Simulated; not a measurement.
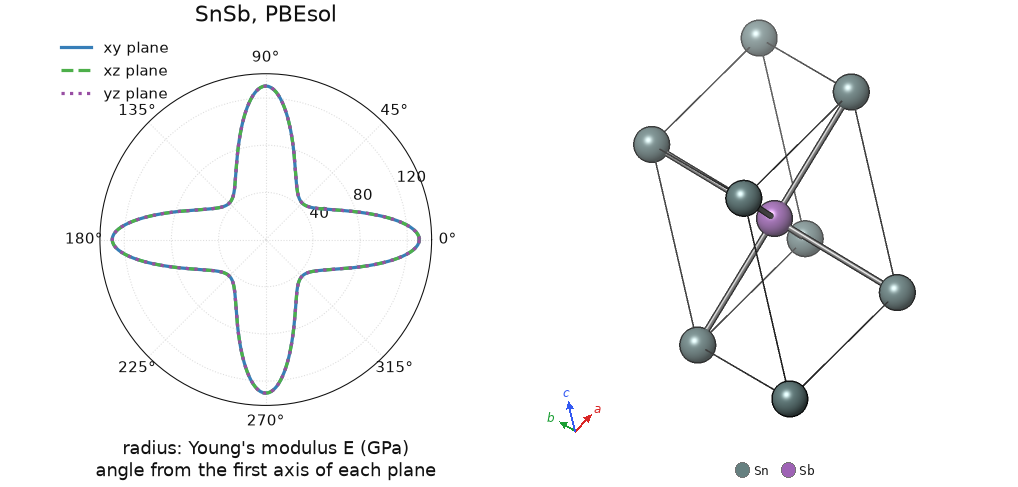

The picture above shows the Young's modulus as a function of direction in the xy, xz and yz planes for SnSb, space group Fm-3m (No. 225). The cell is drawn beside the plot.

Starting cell:
```xyz
2
Lattice="0.0000 3.0458 3.0458 3.0458 0.0000 3.0458 3.0458 3.0458 0.0000" Properties=species:S:1:pos:R:3 pbc="T T T"
Sn    0.0000    0.0000    0.0000
Sb    3.0458    3.0458    3.0458
```

Method: elastic stress-strain coefficients at zero temperature from small strains of the given cell, Voigt order xx yy zz yz xz xy, Cartesian axes of the cell vectors; plane waves with PAW datasets, Γ-centred k mesh. Level: PBEsol, no spin polarisation.

| setting | value |
| --- | --- |
| wave cutoff | 420 eV |
| k mesh | 12×12×12 |
| occupations | Fermi–Dirac |
| smearing width | 0.15 eV |
| ions | relaxed |
| strain amplitude | 0.005 |

This calculation gives: bulk modulus 58.3 GPa, shear modulus 24.7 GPa, least Young's modulus over all directions 35.8 GPa and largest 130.2 GPa.

Now the level changes from PBEsol to LDA, and the cell is that level's own (27.59 against 28.26 Å³/atom). How do these quantities change?

The bulk modulus rises from 58.3 to 61.9 GPa (+6.2 %), the shear modulus rises from 24.7 to 26.4 GPa (+6.9 %), the least Young's modulus over all directions rises from 35.8 to 39.1 GPa (+9.2 %) and the largest rises from 130.2 to 136.9 GPa (+5.1 %).

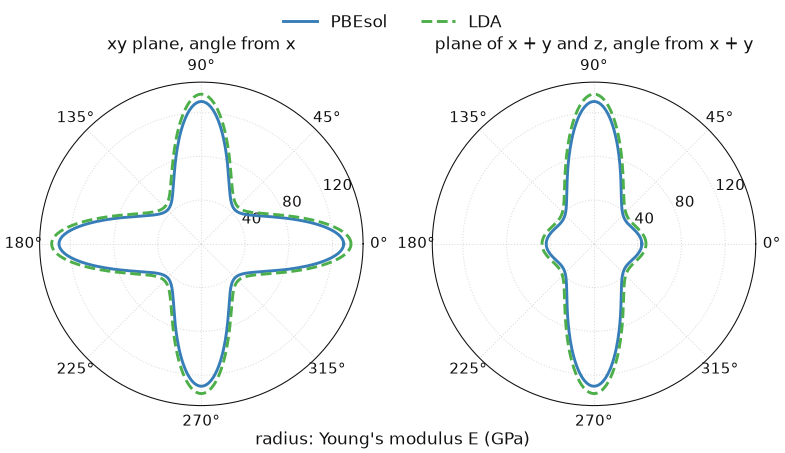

The two results together.

For both, limits of the calculation: metal sensitive to the k mesh.

Wall-clock times with 2 atoms in the input: LDA elastic-constant run, 70 s; PBEsol elastic-constant run, 73 s. They ran on one thread of Intel Xeon Platinum 8488C (Sapphire Rapids). Launch command: `dft run input.yaml --threads 1 --pin off --max-ram 3072MiB --backend cpu --events-out ev --progress --plain --runs-dir out`. The times give a sense of scale, and aren't a controlled comparison. The hosts were shared, so the times are rough. The program was a development build.
